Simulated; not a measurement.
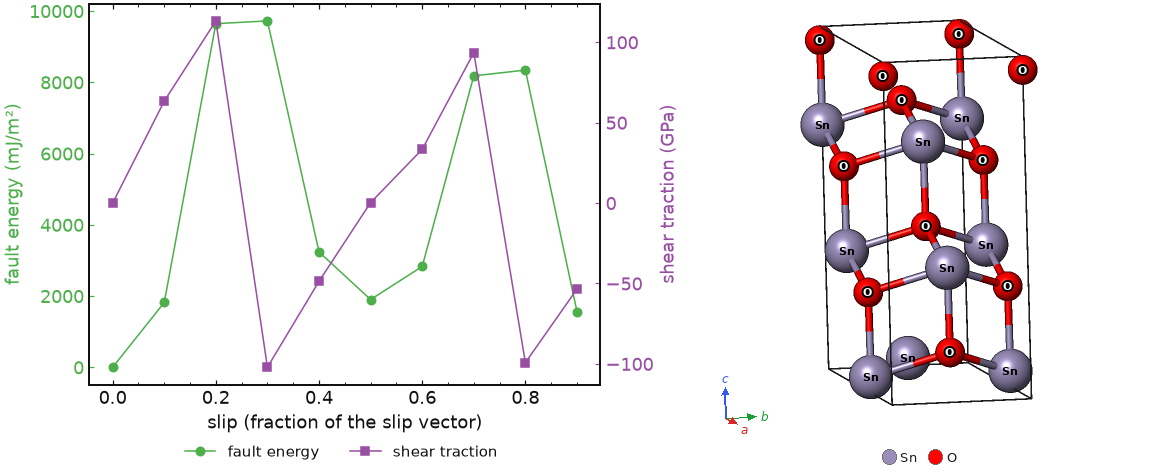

Computed with an electronic-structure code: rigid slide of a crystal across a plane by tilting cell vector c, one fault a cell, unrelaxed, by plane-wave density functional theory with PAW datasets, free energies less that of the undisturbed cell; scalar-relativistic. Level: LDA, no spin polarisation.

- wave cutoff: 420 eV
- k mesh: 6×9×4
- occupations: Gaussian
- smearing width: 0.03 eV
- k shift: (0, 0, 0) (mesh steps)
- start: as given
- height of the cut: 0 (fraction of cell vector c)
- slip vector: (1, -1) (multiples of cell vectors a and b)

Structure:
```yaml
crystal:
  lattice:
    - [-3.80200, 0.00000, 4.83600]
    - [0.00000, -3.80200, 0.00000]
    - [7.60400, 0.00000, 4.83600]
  atoms:
    - { symbol: Sn, position: [0.15900, 0.50000, 0.03975] }
    - { symbol: Sn, position: [0.82567, 0.50000, 0.37308] }
    - { symbol: Sn, position: [0.49233, 0.50000, 0.70642] }
    - { symbol: Sn, position: [0.34100, 0.00000, 0.38075] }
    - { symbol: Sn, position: [0.00767, 0.00000, 0.71408] }
    - { symbol: Sn, position: [0.67433, 0.00000, 0.04742] }
    - { symbol: O, position: [0.00000, 0.00000, 0.96025] }
    - { symbol: O, position: [0.66667, 0.00000, 0.29358] }
    - { symbol: O, position: [0.33333, 0.00000, 0.62692] }
    - { symbol: O, position: [0.83333, 0.50000, 0.12692] }
    - { symbol: O, position: [0.50000, 0.50000, 0.46025] }
    - { symbol: O, position: [0.16667, 0.50000, 0.79358] }
```

**Figure.** Fault energy and shear traction against slip for SnO, space group P4/nmm (No. 129). The cell is drawn beside the plot.

The highest fault energy among the points, a lower bound to the barrier to rigid slip along this vector, is 9720 mJ/m² at slip 0.3; a local minimum of 1900 mJ/m² at slip 0.5 lies on this line, which needn't make it a metastable fault. The shear traction goes from 0 GPa at slip 0.0 to −54 GPa at 0.9, not monotonically, with a high of 113 GPa at 0.2 and a low of −102 GPa at 0.3. The spacing at cut is 0.713 Å.

Note: atoms far too close at some points of the scan; gap closes along the scan on a mesh chosen for the insulator; narrow smearing for a metal; odd k mesh can miss points on the zone edge; reference crystal is not relaxed.

Run times: 10 of the runs behind this (LDA single point; inputs of 12 atoms) took 12 to 39 s of wall time each (median 25 s), on 2 threads of AMD EPYC 9R45 (Zen 5). Launch command: `dft run input.yaml --threads 2 --pin off --max-ram 5120MiB --backend cpu --events-out ev --progress --plain --runs-dir out`. The hosts were shared, and the program was a development build.
